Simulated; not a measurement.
```yaml
crystal:
  lattice:
    - [6.33794, 0.00000, 0.00000]
    - [0.00000, 6.33794, 0.00000]
    - [0.00000, 0.00000, 6.33794]
  atoms:
    - { symbol: Mg, position: [0.25000, 0.25000, 0.25000] }
    - { symbol: Mg, position: [0.75000, 0.75000, 0.25000] }
    - { symbol: Mg, position: [0.75000, 0.25000, 0.75000] }
    - { symbol: Mg, position: [0.25000, 0.75000, 0.75000] }
    - { symbol: Mg, position: [0.75000, 0.25000, 0.25000] }
    - { symbol: Mg, position: [0.25000, 0.75000, 0.25000] }
    - { symbol: Mg, position: [0.25000, 0.25000, 0.75000] }
    - { symbol: Mg, position: [0.75000, 0.75000, 0.75000] }
    - { symbol: Si, position: [0.00000, 0.00000, 0.00000] }
    - { symbol: Si, position: [0.50000, 0.50000, 0.00000] }
    - { symbol: Si, position: [0.50000, 0.00000, 0.50000] }
    - { symbol: Si, position: [0.00000, 0.50000, 0.50000] }
```

Space group Fm-3m; a structure from a database of computed crystals, not necessarily the ambient phase; started from the database structure prototype, which need not be the ambient phase.

The calculation used DFT, PBE0, plane waves, PAW.

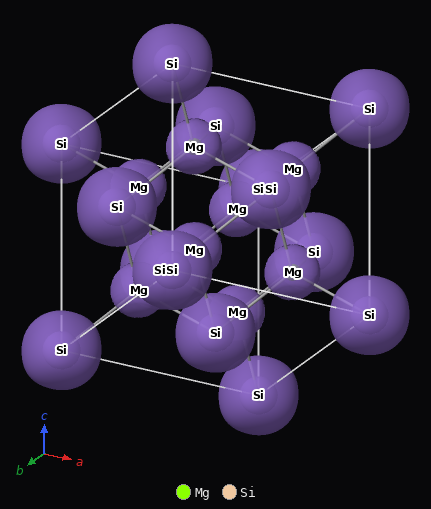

Mg2Si. Isosurface of the valence charge density (pseudo) at 0.3 e/Å³ (purple), seen at an oblique angle. Sticks mark near contacts.

In a PAW calculation such maps are meaningful between the atoms, not at the nuclei.

Which contacts does the surface bridge?

At this value the density breaks into separate islands; it holds about 75 % of the electrons treated as valence (semicore included). It bridges none of the near contacts. It is pinched off along the shortest Mg–Si (2.74 Å) contacts. On the grid the lowest density along these lines, outside the cores, is 0.17 e/Å³ (Mg–Si, 2.74 Å).

Time and hardware: the PBE0 single point behind this (3 atoms in its input) took 82 s of wall time on one NVIDIA H100 GPU, with 2 threads of AMD EPYC 7R13 (Zen 3). The host was shared, and the program was a development build.
